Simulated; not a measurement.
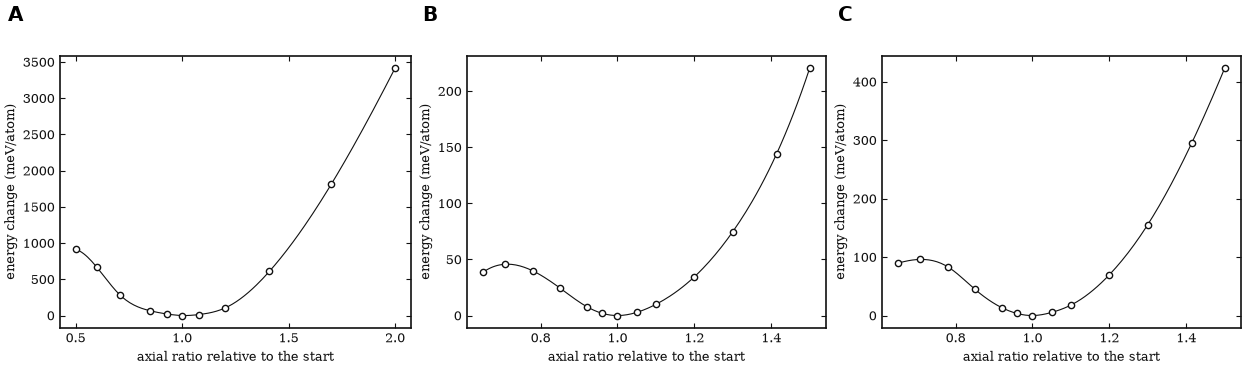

Each panel shows the energy change against relative axial ratio for one of these solids: Al, Fm-3m (No. 225), 16.6 Å³/atom, path tetragonal; Ta, Fm-3m (No. 225), 18.8 Å³/atom, path trigonal; Ti, Fm-3m (No. 225), 16.7 Å³/atom, path tetragonal.

Calculation: deformation of a crystal at fixed volume, lengths along the axis scaled against those across it, fractional coordinates fixed, by plane-wave density functional theory with PAW datasets, free energies less that of the undisturbed cell, pressure positive in compression; scalar-relativistic. Level: PBEsol, no spin polarisation.

Q: Which panel belongs to which solid?

A: A is Ta (energy change from 0 meV/atom to 3416 meV/atom); B is Ti (energy change from 0 meV/atom to 221 meV/atom); C is Al (energy change from 0 meV/atom to 423 meV/atom).

For Al, limits of the calculation: reference crystal is not relaxed.

For Ta, limits of the calculation: atoms far too close at some points of the scan; reference crystal is not relaxed.

For Ti, limits of the calculation: reference crystal is not relaxed.

Run times: 37 of the runs behind this (PBEsol single point) took 3.5 to 18 s of wall time each (median 8.7 s), on one thread of Arm Neoverse N1 or Arm Neoverse V1. The hosts were shared, so the times are rough. The program was a development build.
